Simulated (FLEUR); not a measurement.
## ZrSe2: 7 runs along one coordinate

System: ZrSe2 (3 atoms in the cell).
Method: Kohn-Sham DFT of a periodic cell, PBEsol, all-electron, no spin polarisation (FLEUR MaX-R8.1 (later development tree)).

The 7 runs differ only in the geometry, by an even scaling of the cell at fixed fractional positions. The structure derives from an entry of the Crystallography Open Database.

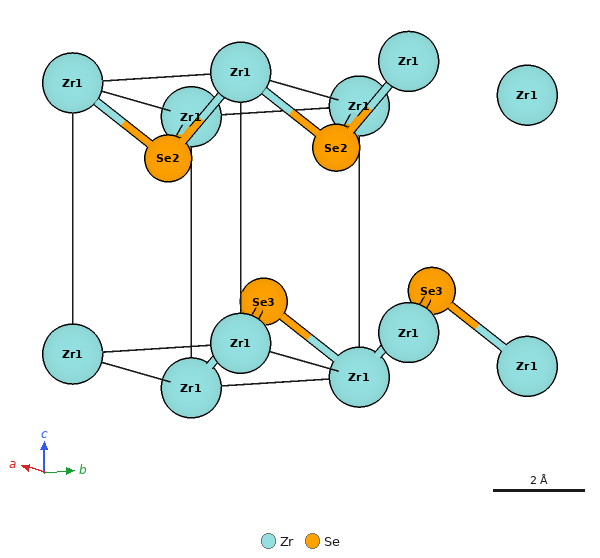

Figure 1. The structure of run 4 (ball-and-stick view of the cell of the calculation, repeated 1 × 2 × 1, seen at an oblique angle; atoms are numbered from 1 in the order of the input). An atom can appear more than once, as a periodic image.

## Input of run 4
```
<?xml version="1.0" encoding="UTF-8" standalone="no"?>
<fleurInput fleurInputVersion="0.39">
   <comment>
      ZrSe2                                                                                               
   </comment>
   <calculationSetup>
      <cutoffs Kmax="4.69" Gmax="14.5" GmaxXC="14.5" numbands="0"/>
      <scfLoop itmax="60" minDistance="0.00001" maxIterBroyd="15" imix="Anderson" alpha="0.05" precondParam="0.0" spinf="2.0" sdNocoIR="T"/>
      <coreElectrons ctail="T" frcor="F" kcrel="0" coretail_lmax="0"/>
      <xcFunctional name="PBEs" relativisticCorrections="F"/>
      <magnetism jspins="1"/>
      <soc l_soc="F" theta="0.0" phi="0.0" spav="F"/>
      <expertModes spex="0" secvar="F"/>
      <geometryOptimization l_f="F" forcealpha="1.0" forcemix="BFGS" epsdisp="0.00001" epsforce="0.00001"/>
      <ldaU l_linMix="F" mixParam="0.05" spinf="1.0"/>
   </calculationSetup>
   <cell>
      <bzIntegration valenceElectrons="44.0" mode="hist" fermiSmearingEnergy="0.00183747">
         <kPointListSelection listName="default-1"/>
         <!-- k-points included here -->
         <xi:include xmlns:xi="http://www.w3.org/2001/XInclude" href="kpts.xml"> </xi:include>
      </bzIntegration>
      <!-- symmetry operations included here -->
      <xi:include xmlns:xi="http://www.w3.org/2001/XInclude" href="sym.xml"> </xi:include>
      <bulkLattice scale="1.0">
         <bravaisMatrix>
            <row-1>    7.1771798212307996     0.0000000000000000     0.0000000000000000</row-1>
            <row-2>   -3.5885899106153998     6.2156200527653880     0.0000000000000000</row-2>
            <row-3>    0.0000000000000000     0.0000000000000000    11.7011841635231999</row-3>
         </bravaisMatrix>
      </bulkLattice>
   </cell>
   <atomSpecies>
      <species name="Zirconium (Zr)" element="Zr" atomicNumber="40">
         <mtSphere radius="2.46" gridPoints="839" logIncrement="0.015"/>
         <atomicCutoffs lmax="10" lnonsphr="10"/>
         <electronConfig flipSpins="F">
            <coreConfig>(1s1/2) (2s1/2) (2p1/2) (2p3/2) (3s1/2) (3p1/2) (3p3/2) (3d3/2) (3d5/2)</coreConfig>
            <valenceConfig>(4s1/2) (4p1/2) (4p3/2) (5s1/2) (4d3/2) (4d5/2)</valenceConfig>
            <stateOccupation state="(4d3/2)" spinUp="0.400000" spinDown="0.400000"/>
            <stateOccupation state="(4d5/2)" spinUp="0.600000" spinDown="0.600000"/>
         </electronConfig>
         <energyParameters s="5" p="5" d="4" f="4"/>
         <lo type="SCLO" l="0" n="4" eDeriv="0"/>
         <lo type="SCLO" l="1" n="4" eDeriv="0"/>
         <lo type="SCLO" l="1" n="4" eDeriv="1"/>
         <lo type="SCLO" l="2" n="4" eDeriv="2"/>
         <lo type="SCLO" l="3" n="4" eDeriv="2"/>
      </species>
      <species name="Selenium (Se)" element="Se" atomicNumber="34">
         <mtSphere radius="2.09" gridPoints="715" logIncrement="0.017"/>
         <atomicCutoffs lmax="9" lnonsphr="9"/>
         <electronConfig flipSpins="F">
            <coreConfig>(1s1/2) (2s1/2) (2p1/2) (2p3/2) (3s1/2) (3p1/2) (3p3/2)</coreConfig>
            <valenceConfig>(3d3/2) (3d5/2) (4s1/2) (4p1/2) (4p3/2)</valenceConfig>
            <stateOccupation state="(4p1/2)" spinUp="0.666667" spinDown="0.666667"/>
            <stateOccupation state="(4p3/2)" spinUp="1.333333" spinDown="1.333333"/>
         </electronConfig>
         <energyParameters s="4" p="4" d="4" f="4"/>
         <lo type="SCLO" l="2" n="3" eDeriv="0"/>
         <lo type="SCLO" l="0" n="4" eDeriv="2"/>
         <lo type="SCLO" l="1" n="4" eDeriv="2"/>
         <lo type="SCLO" l="3" n="4" eDeriv="2"/>
      </species>
   </atomSpecies>
   <atomGroups>
      <atomGroup species="Zirconium (Zr)">
         <relPos label="                   1">.0000000000 .0000000000 .0000000000</relPos>
         <force calculate="T" relaxXYZ="TTT"/>
      </atomGroup>
      <atomGroup species="Selenium (Se)">
         <relPos label="                   2">-1.000/3.000 1.000/3.000 -1.000/4.000</relPos>
         <relPos label="                   3">1.000/3.000 -1.000/3.000 1.000/4.000</relPos>
         <force calculate="T" relaxXYZ="TTT"/>
      </atomGroup>
   </atomGroups>
   <output dos="F" band="F" slice="F">
      <checks vchk="F" cdinf="F"/>
      <bandDOS minEnergy="-.5*Htr" maxEnergy="0.5*Htr" sigma="0.015" storeEVData="T"/>
      <vacuumDOS vacdos="F" integ="F" star="F" nstars="0" locx1="0.0" locy1="0.0" locx2="0.0" locy2="0.0" nstm="0" tworkf="0.0"/>
      <unfoldingBand unfoldBand="F" supercellX="1" supercellY="1" supercellZ="1"/>
      <plotting iplot="0" polar="F">
         <plot TwoD="T" vec1="  1.0  0.0  0.0" vec2="  0.0  1.0  0.0" vec3="  0.0  0.0  1.0" zero="  0.0  0.0  0.0" file="plot"/>
      </plotting>
      <chargeDensitySlicing numkpt="0" minEigenval="0.0" maxEigenval="0.0" nnne="0" pallst="F"/>
      <specialOutput eonly="F"/>
      <moessbauerParams electricFieldGradient="T" isomerShift="T" coreHyperfine="T" valenceHyperfine="T"/>
      <magneticCircularDichroism mcd="F" energyLo="-10.0" energyUp="0.0"/>
   </output>
  <!-- We include the file relax.xml here to enable relaxations (see documentation) -->
  <xi:include xmlns:xi="http://www.w3.org/2001/XInclude" href="relax.xml"> <xi:fallback/> </xi:include>
</fleurInput>
```

Command:
```bash
inpgen -f crystal.txt -profile fastHighL; mpirun -n 4 fleur_MPI -pe_per_kpt 1
```

Run 2 has the same physical settings and fractional positions; its lattice vectors (Å) are:
```
   3.746669    0.000000    0.000000
  -1.873335    3.244711    0.000000
   0.000000    0.000000    6.108314
```

## Results, with one run withheld

| run | volume per atom (Å³) | free energy per atom, from the lowest run given (meV) | gap on the mesh (eV) |
| --- | --- | --- | --- |
| 1 | 24.237 | 14.52 | 0.28 |
| 2 | 24.753 | ? | ? |
| 3 | 25.268 | 0.00 | 0.34 |
| 4 | 25.784 | 1.28 | 0.36 |
| 5 | 26.300 | 7.48 | 0.38 |
| 6 | 26.815 | 18.13 | 0.40 |
| 7 | 27.331 | 32.78 | 0.42 |

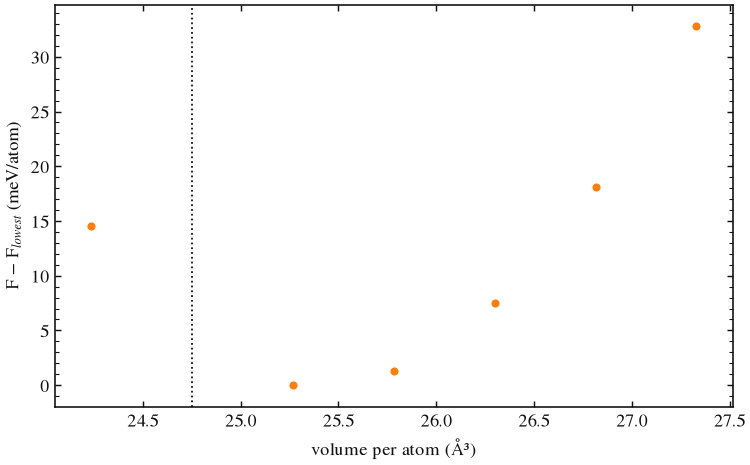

Figure 2. Free energy per atom of the runs given; the dotted line marks run 2.

Estimate the energy of run 2 from the others.

A cubic polynomial in V^(−2/3) (the Birch–Murnaghan form), fitted to the 6 runs given, misses them by at most 0.01 meV per atom. With x = V^(−2/3) − 0.11417 Å⁻², it reads F = 2.4757 − 3388.5 x + 1.0824e+06 x² + 9.6641e+05 x³ (meV per atom). At run 2 it gives 4.21 meV per atom, and the run itself gives 4.23. The fit has its minimum at 25.399 Å³ per atom, where V d²F/dV² gives 81.6 GPa. Cell shape and fractional positions are held, so this is the stiffness under even scaling; the relaxed bulk modulus wasn't computed and can be far lower in a crystal of layers, chains or molecules like this one. The gap on the mesh goes, without turning, from 0.28 eV in run 1 to 0.42 eV in run 7; run 2 has 0.31 eV. These are gaps of this functional on this mesh, which can miss the band edges; they aren't the measured gap.

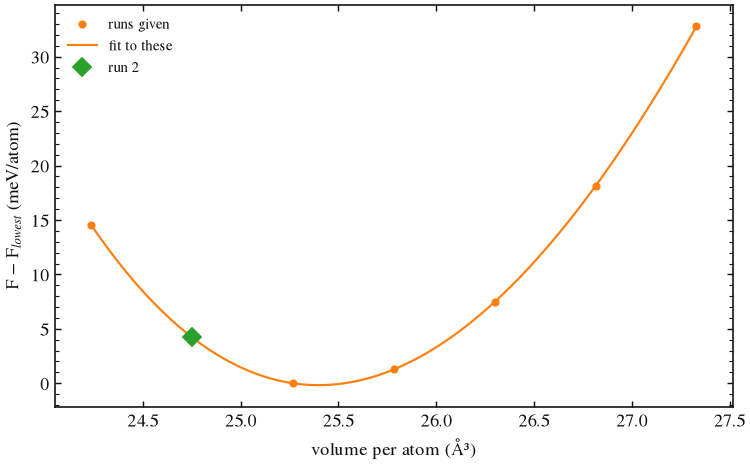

Figure 3. The fit and the withheld run.

## Output (run 2)
```
Welcome to FLEUR        (www.flapw.de)
      MaX-Release 8.1          (www.max-centre.eu)

 ========== k-point set info ==========
 Selected k-point list: default-1
 k-point list type: mesh
 8 x 8 x 5
 Number of k points: 40

 ------------Calculation Setup---------------------------
 Number of MPI-tasks      :            4
 Number of PE/node        :            4
 Number of OMP-threads    :            1
 Using exactly            1  PE per kpt
 Using exactly            1  PE per kpt
 k-points in parallel     :            4
 pe's per k-point         :            1
 No of k-point loops      :           10
 Using exactly            1  PE per kpt
 Using exactly            1  PE per kpt
 Eigenvalue solver        :       lapack
 Number of basis functions:          989
 Approximate size of matrices (H+S) per k-point:         0.015 GB
 --------------------------------------------------------

 Iteration:     1   Distance:       6.61572872 me/bohr^3

 Iteration:     2   Distance:       6.05008304 me/bohr^3

 Iteration:     3   Distance:       2.71066579 me/bohr^3

 Iteration:     4   Distance:       1.91160326 me/bohr^3

 Iteration:     5   Distance:       1.06232652 me/bohr^3

 Iteration:     6   Distance:       0.72249105 me/bohr^3

 Iteration:     7   Distance:       0.46275070 me/bohr^3

 Iteration:     8   Distance:       0.08154868 me/bohr^3

 Iteration:     9   Distance:       0.04584615 me/bohr^3

 Iteration:    10   Distance:       0.01740512 me/bohr^3

 Iteration:    11   Distance:       0.00602343 me/bohr^3

 Iteration:    12   Distance:       0.00357490 me/bohr^3

 Iteration:    13   Distance:       0.00069832 me/bohr^3

 Iteration:    14   Distance:       0.00019143 me/bohr^3

 Iteration:    15   Distance:       0.00005006 me/bohr^3

 Iteration:    16   Distance:       0.00004432 me/bohr^3

 Iteration:    17   Distance:       0.00002682 me/bohr^3

 Iteration:    18   Distance:       0.00000893 me/bohr^3

 ********************************************************************
 Run finished successfully
 Stop message:
   all done
 ********************************************************************
```

Wall times with 3 atoms in the input: PBEsol equation of state (6 runs), 41 to 52 s each; PBEsol single point, 48 s. They ran on 4 MPI ranks of AMD EPYC 9R45 (Zen 5). This isn't a like-for-like benchmark. The hosts were shared with other jobs, which can slow a run.
